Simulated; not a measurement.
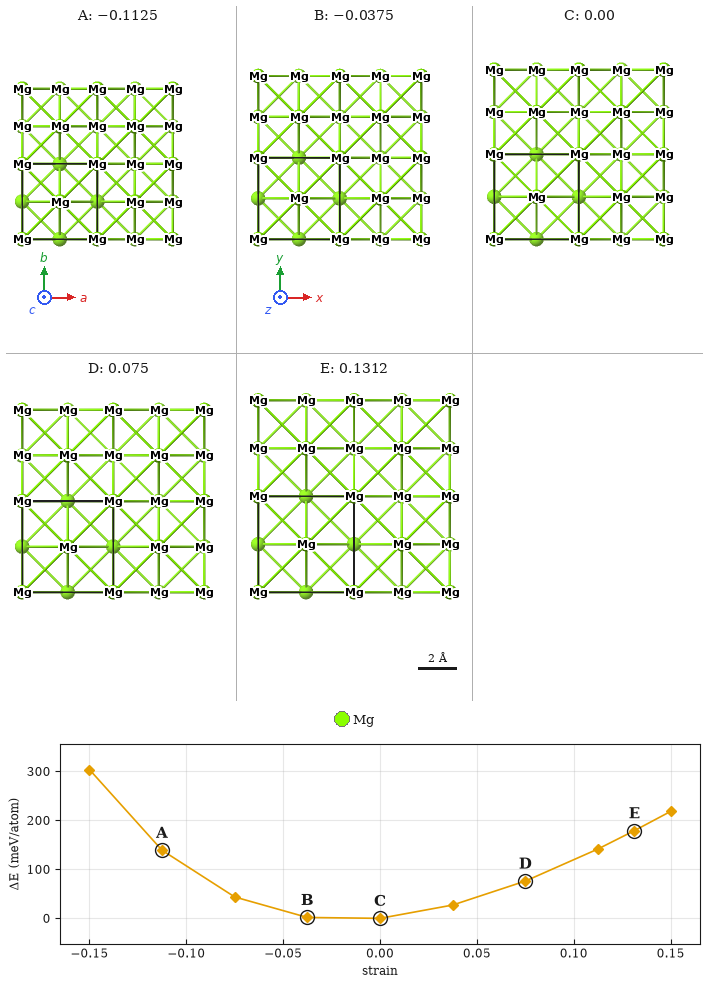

A scan of crystalline Mg (Fm-3m): the cell is strained equally along x and y, with the atoms kept at their fractional coordinates. x, y and z are the Cartesian axes of the input. The lettered frames are marked on the plot. The picture is a ball-and-stick view of the conventional cell (4 times the calculation's cell), repeated 2 × 2 × 1 with one cell outlined, seen along the c axis. Lengths and directions refer to the drawn axes.

Computed with an electronic-structure code, DFT LDA, scalar-relativistic, plane waves, PAW. Settings: plane-wave cutoff 420 eV; k-point mesh 18 × 18 × 18; occupations gaussian; smearing width 0.15 eV; no spin polarisation. Energies (free energies at the smearing named) are counted from the cell as listed in its source, which wasn't relaxed.

Read off the main features of the energy profile.

The lowest computed point lies at the strain 0.00 (0 meV/atom). The unrelaxed reference is under a pressure of −1.3 GPa, which tilts the curve. The distortion takes the space group from Fm-3m to I4/mmm. At the strain −0.15 the cell of the drawing goes a 4.489 → 3.815 Å, b 4.489 → 3.815 Å.

Cost: 10 of the runs behind this (LDA single point) took 5.1 to 14 s of wall time each (median 8.1 s), on one thread (processor not recorded). Launch command: `dft run input.yaml --threads 1 --pin off --max-ram 1228MiB --backend cpu --events-out ev --progress --plain --runs-dir out`. The program was a development build.
